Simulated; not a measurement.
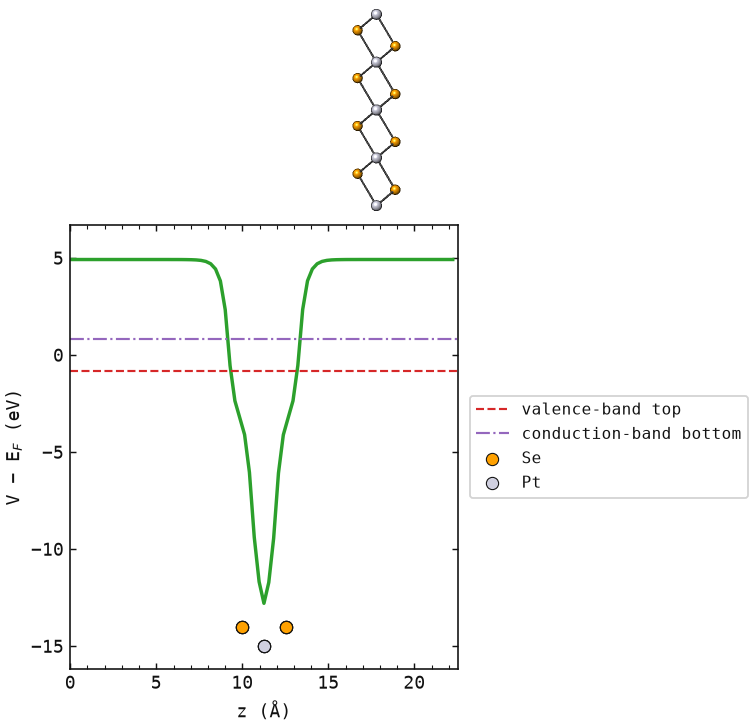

Plane-averaged electrostatic potential energy of an electron across the slab; circles at the bottom mark the heights of the atoms. The structure is drawn too. System: a (001) slab cut from PtSe2 (P-3m1), ended by Se planes, 12 atoms in the cell, the slab at its places in the relaxed adsorbed structure. DFT PBE+D3(BJ), scalar-relativistic, plane waves, PAW, no spin polarisation, 3×3×1 k mesh, 420 eV cutoff, Gaussian smearing of 0.1 eV.

From the vacuum level at the right face the ionisation potential is 5.73 eV and the electron affinity 4.09 eV; the left face gives the same. The slab's gap, their difference before rounding, is 1.64 eV. The two vacuum levels agree, so the slab has no net dipole along its normal. The outermost atoms are 2.6 Å apart, which leaves 19.9 Å of vacuum in a cell 22.5 Å high.

Spin-orbit coupling is left out, which matters for Pt.

Cost: the PBE+D3(BJ) single point behind this (12 atoms in its input) took 21 s on 4 threads of Intel Xeon Platinum 8259CL (Skylake/Cascade Lake), with a peak memory of 2.8 GiB. The host was shared with other jobs. The program was a development build.
